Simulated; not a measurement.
A series of calculations on ScAg

## 1. Relaxation

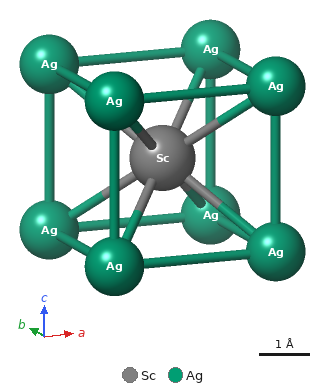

Starting structure of solid ScAg (set up in P4/mmm). The picture is a ball-and-stick view of the cell of the calculation, seen slightly off an axis.

Case: biaxial strain in the a-b plane of +1.5 %; c and atoms relaxed.

Method: DFT PBE, scalar-relativistic, plane waves, PAW.

The input:
```yaml
crystal:
  lattice:
    - [3.4886117843, 0.0, 0.0]
    - [0.0, 3.4886117843, 0.0]
    - [0.0, 0.0, 3.4061224416]
  atoms:
    - { symbol: Sc, position: [0.5, 0.5, 0.5] }
    - { symbol: Ag, position: [0.0, 0.0, 0.0] }
basis:
  ecutwfc: 420
kpoints:
  mp_grid: { grid: [12, 12, 12] }
hamiltonian:
  xc: pbe
scf:
  occupations: { method: gaussian, width: 0.1 }
output:
  forces: true
  stress: true
  eigenvalues: true
relax:
  adjacent_minimum: "off"
  f_tol: 0.008
  max_steps: 40
  cell: { stress_tol: 0.05, fix: [a, b, gamma] }
```

Predict the outcome.

Answer. Over 2 accepted moves (3 points after the start) the energy falls by 0.7 meV per cell of the calculation. All forces vanish by symmetry, so only the cell relaxes. The pressure goes from −1.60 to −1.05 GPa. At 1 point the geometry stayed and the basis and grid were re-selected for the new cell (energy shift of 0.1 meV per cell of the calculation at most each time). The atoms keep their places relative to the cell (all moves are under 0.005 Å). The volume changes by −0.7 %, with a = b unchanged at 3.489 Å, c 3.406 → 3.382 Å (−0.7 %). Near-neighbour distances that change, for instance: Ag2–Ag2 3.406 → 3.382 Å, Sc1–Sc1 3.406 → 3.382 Å, Sc1–Ag2 2.998 → 2.991 Å. The space group stays P4/mmm (No. 123). The run took about 26 core-seconds on a shared host.

Step by step:

```tsv
step	E − E(0), meV/atom	pressure, GPa	volume, Å³/atom	note
0	0.00	-1.60	20.727	
1	-0.39	-0.96	20.554	
2	-0.40	-1.06	20.579	
3	-0.36	-1.05	20.579	same geometry, new basis
```

## 2. Relaxation

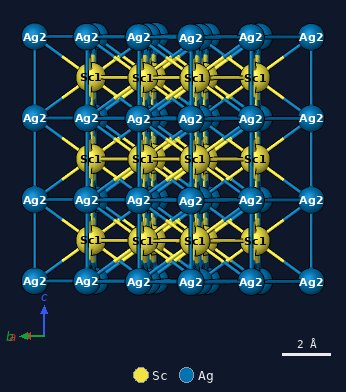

This is the input geometry for a relaxation of a crystal of ScAg (set up in P4/mmm). A ball-and-stick model of the cell of the calculation, repeated 3 × 2 × 3 with one cell outlined, seen from a free direction.

Case: biaxial strain in the a-b plane of -1.5 %; c and atoms relaxed.

Theory: DFT PBE, scalar-relativistic, plane waves, PAW.

Input file:
```yaml
crystal:
  lattice:
    - [3.385500106, 0.0, 0.0]
    - [0.0, 3.385500106, 0.0]
    - [0.0, 0.0, 3.4679894486]
  atoms:
    - { symbol: Sc, position: [0.5, 0.5, 0.5] }
    - { symbol: Ag, position: [0.0, 0.0, 0.0] }
basis:
  ecutwfc: 420
kpoints:
  mp_grid: { grid: [12, 12, 12] }
hamiltonian:
  xc: pbe
scf:
  occupations: { method: gaussian, width: 0.1 }
output:
  forces: true
  stress: true
  eigenvalues: true
relax:
  adjacent_minimum: "off"
  f_tol: 0.008
  max_steps: 40
  cell: { stress_tol: 0.05, fix: [a, b, gamma] }
```

**Predict the outcome.**

Over 2 accepted moves (3 points after the start) the energy falls by 1.0 meV per cell of the calculation. All forces vanish by symmetry, so only the cell relaxes. Pressure: 1.83 GPa at the start and 1.08 GPa at the end. The SCF was repeated once at an unchanged geometry on a basis and grid sized afresh for the cell, which shifted the energy by 0.1 meV per cell of the calculation at most. No atom moves by more than 0.005 Å relative to the cell. Cell: a = b unchanged at 3.386 Å, c 3.468 → 3.498 Å (+0.9 %). Volume +0.9 %. Some distances before and after: Ag2–Ag2 3.468 → 3.498 Å, Sc1–Sc1 3.468 → 3.498 Å, Sc1–Ag2 2.956 → 2.965 Å. The space group stays P4/mmm (No. 123).

After the run, drawn alike:

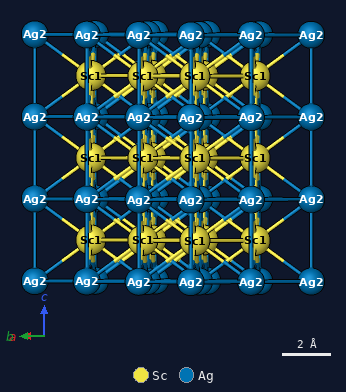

## 3. A change

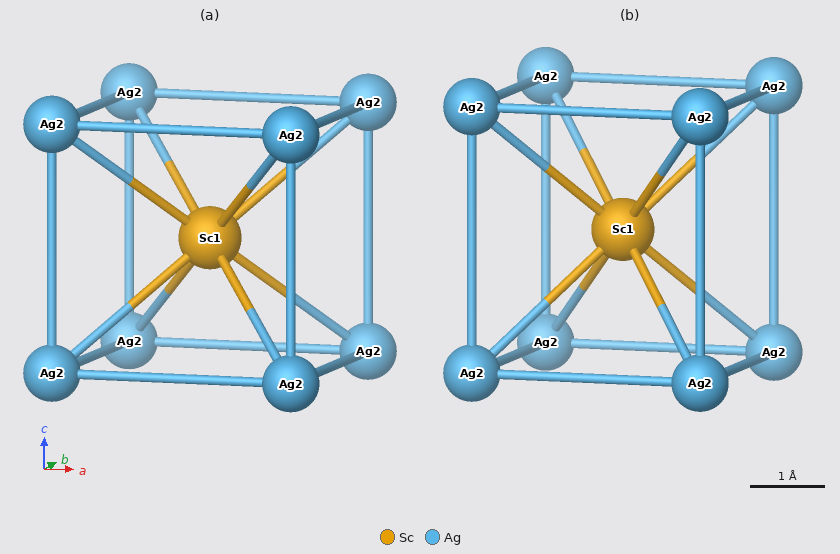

Left: crystalline ScAg (set up in Pm-3m). Right: the same structure after one change, at the same scale. The picture is a ball-and-stick view of the cell of the calculation, seen slightly off an axis.

Method: DFT PBE, scalar-relativistic, plane waves, PAW. (plane-wave cutoff 420 eV; k-point mesh 12 × 12 × 12; occupations gaussian; smearing width 0.1 eV; no spin polarisation)

What distinguishes the right structure from the left one?

Biaxial strain in the a–b plane, −4.5 %, is applied. The c axis and the atoms are relaxed.

How do the computed properties respond?

The energy rises by 22.5 meV per atom. Pressure: 0.0 GPa before, 2.0 GPa after. The principal stresses (compression positive) are 0.0 GPa along c and 3.0 GPa across it. The drawn cell changes as follows: a = b 3.437 → 3.282 Å (−4.5 %), c 3.437 → 3.681 Å (+7.1 %); the volume changes by −2.3 %. The atoms keep their places relative to the cell (all moves are under 0.005 Å). Near-neighbour distances before and after: Sc–Sc 3.437 → 3.282 to 3.681 Å, Ag–Ag 3.437 → 3.282 to 3.681 Å, Ag–Sc 2.977 → 2.962 Å. The space group (tolerance 0.01 Å) goes from Pm-3m (No. 221) to P4/mmm (No. 123).

## 4. Series

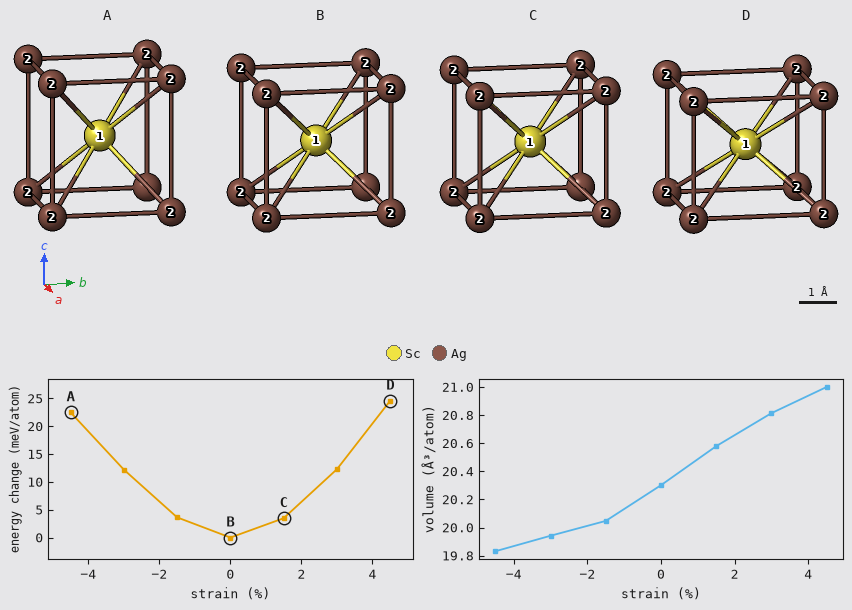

Members of a series of calculations on solid ScAg (set up in Pm-3m), marked on the first curve. A ball-and-stick model of the cell of the calculation, seen slightly off an axis.

These are results of an electronic-structure code, DFT PBE, scalar-relativistic, plane waves, PAW, not measurements. (plane-wave cutoff 420 eV; k-point mesh 12 × 12 × 12; occupations gaussian; smearing width 0.1 eV; no spin polarisation)

Describe the series.

Answer. Biaxial strain in the a–b plane, c and atoms relaxed. A (strain −4.5 %): energy change 22.5 meV/atom, volume 19.83 Å³ per atom. B (strain 0.0 %): energy change 0.0 meV/atom, volume 20.30 Å³ per atom. C (strain 1.5 %): energy change 3.5 meV/atom, volume 20.58 Å³ per atom. D (strain 4.5 %): energy change 24.6 meV/atom, volume 21.00 Å³ per atom. The rest compares A with D. Cell: a = b 3.282 → 3.592 Å (+9.4 %), c 3.681 → 3.256 Å (−11.6 %). Volume +5.9 %. Some distances before and after: Sc–Sc 3.681 → 3.256 Å, Ag–Ag 3.681 → 3.256 Å, Sc–Sc 3.282 → 3.592 Å.
